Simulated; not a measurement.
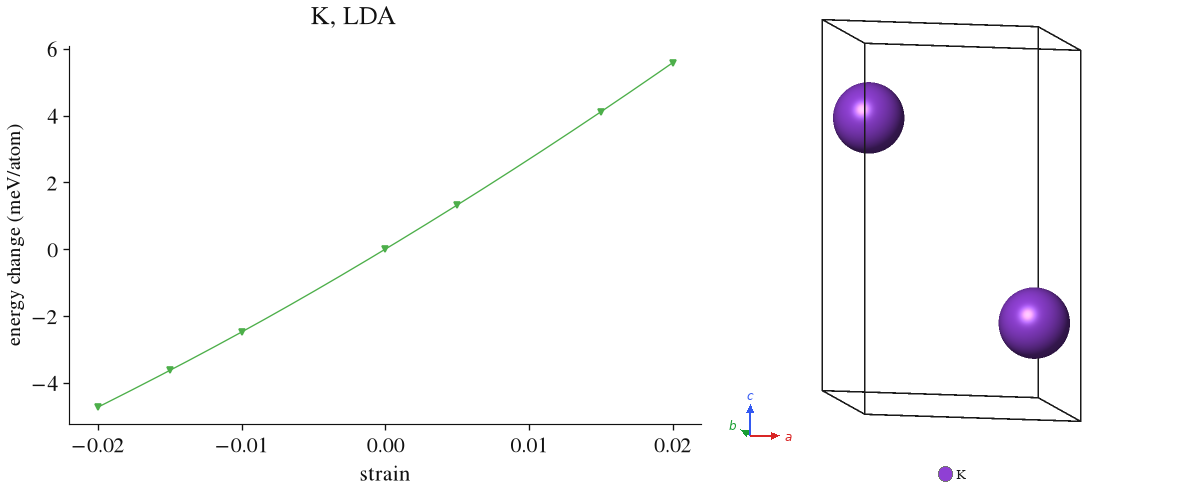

The figure shows the energy change against strain for K, space group Cmcm (No. 63). The cell is drawn beside the plot.

Structure:
```yaml
crystal:
  lattice:
    - [2.43796, -4.04761, 0.00000]
    - [2.43796, 4.04761, 0.00000]
    - [0.00000, 0.00000, 7.81180]
  atoms:
    - { symbol: K, position: [0.82061, 0.17939, 0.25000] }
    - { symbol: K, position: [0.17939, 0.82061, 0.75000] }
```

How it was computed, with an electronic-structure code: homogeneous strain of a crystal along one Voigt pattern with engineering shear, fractional coordinates fixed, by plane-wave density functional theory with PAW datasets, free energies less that of the undisturbed cell, pressure positive in compression; scalar-relativistic. Level: LDA, no spin polarisation.

- wave cutoff: 420 eV
- k mesh: 12×12×6
- occupations: Gaussian
- smearing width: 0.15 eV
- k shift: (0, 0, 0) (mesh steps)
- start: as given
- strain pattern: (0, 1, 0, 0, 0, 0) (xx yy zz yz xz xy with engineering shear)

From this curve and the settings, what does the calculation give for the tensile stress summed over the strain pattern and pressure at the same points?

The tensile stress summed over the strain pattern rises from 0.443 GPa at strain −0.020 to 0.620 GPa at 0.020. The pressure falls from −0.523 GPa at strain −0.020 to −0.606 GPa at 0.020.

| strain | tensile stress summed over the strain pattern (GPa) | pressure (GPa) |
| --- | --- | --- |
| −0.020 | 0.443 | −0.523 |
| −0.015 | 0.468 | −0.535 |
| −0.010 | 0.492 | −0.546 |
| 0.000 | 0.537 | −0.568 |
| 0.005 | 0.559 | −0.578 |
| 0.015 | 0.601 | −0.597 |
| 0.020 | 0.620 | −0.606 |

Note: reference crystal is not relaxed.

Run times: 7 of the runs behind this (LDA single point; inputs of 2 atoms) took 6.7 to 7 s of wall time each (median 6.8 s), on one thread (processor not recorded). Launch command: `dft run input.yaml --threads 1 --pin off --max-ram 1228MiB --backend cpu --events-out ev --progress --plain --runs-dir out`. The program was a development build.
